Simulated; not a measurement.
PNO (space group Cc, No. 9). Coordinates: the input geometry of an electronic-structure calculation (not necessarily at equilibrium).

```xyz
12
Lattice="6.6666 0.0000 0.0000 0.0000 6.6756 0.0000 -3.0843 0.0000 3.5237" Properties=species:S:1:pos:R:3 pbc="T T T"
P     2.4681    4.2724    0.0011
P     0.9259    2.4032    1.7629
N     2.9859    5.4633    0.8834
N     1.4438    1.2123    2.6453
O     3.9614    0.3945    2.6392
O     5.5036    6.2812    0.8773
P     5.8014    0.9346    0.0011
P     4.2592    5.7411    1.7629
N    -0.3473    2.1255    0.8834
N    -1.8895    4.5501    2.6453
O     0.6282    3.7323    2.6392
O     2.1703    2.9434    0.8773
```

Describe how the polyhedra about P are linked (bonds: N–P below 1.8 Å and O–P below 1.8 Å).

P: PN2O2 tetrahedron, sharing corners with four neighbours.

They form a three-dimensional framework of corner-sharing tetrahedra.

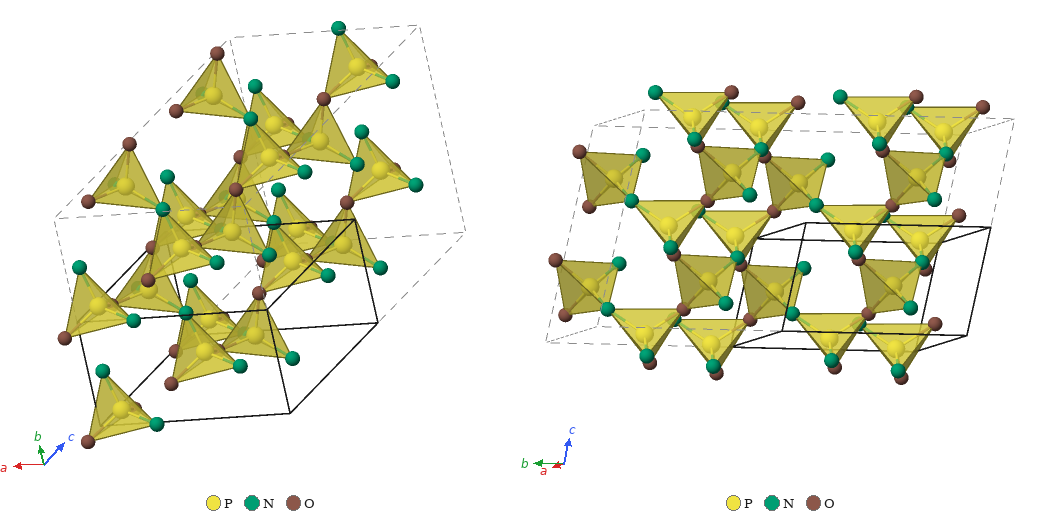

Polyhedra are drawn about P (bonds: N–P below 1.8 Å and O–P below 1.8 Å); other atoms are plain spheres. Two views of the same piece.

Cost: the PBE single point behind this (48 atoms in its input) took 9.4 s on 4 threads (processor not recorded). Command: `dft run input.yaml --threads 4 --pin off --max-ram 6144MiB --backend cpu --events-out ev --progress --plain --runs-dir out`. The program was a development build.
